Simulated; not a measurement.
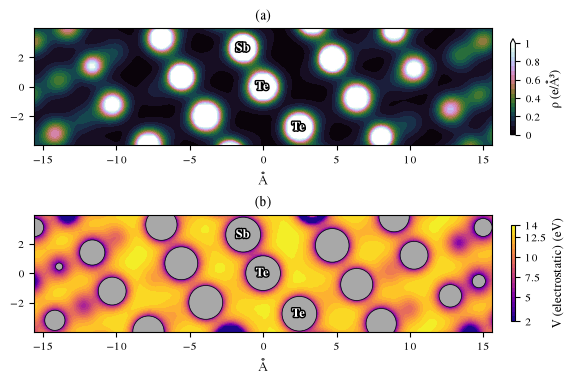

Sb2Te3. (a) valence pseudo-density; (b) electrostatic potential (local pseudopotential plus Hartree) felt by an electron on the (111) plane of the conventional cell. Grey discs cover the atomic cores in the potential map.

Space group R-3m; not relaxed (largest force 0.4 eV/Å).

Computed with an electronic-structure code, the program Kohn-Sham DFT of a periodic cell, PBEsol, spin-orbit coupling, built-in PAW.

In a PAW calculation such maps are meaningful between the atoms, not at the nuclei.

Read the bonding off the picture.

- The section cuts through Te and Sb sites.
- Atoms just off the plane (Te, 0.3 Å away and Sb, 0.3 Å away) can leave unmarked features too.
- Sb–Te (2.96 Å): ρ is about 0.33 e/Å³ halfway.
- Between the atoms the lowest density in this plane is 0.01 e/Å³.
- Outside the cores the potential energy rises away from the atoms and is highest about 2.7 Å from the nearest atoms; its zero is arbitrary.

Timing: the PBEsol single point with spin-orbit coupling behind this (5 atoms in its input) took 1.7 min on 2 threads of Arm Neoverse V1, with a peak memory of 1.4 GiB. The host was shared, so the time is rough. The program was a development build.
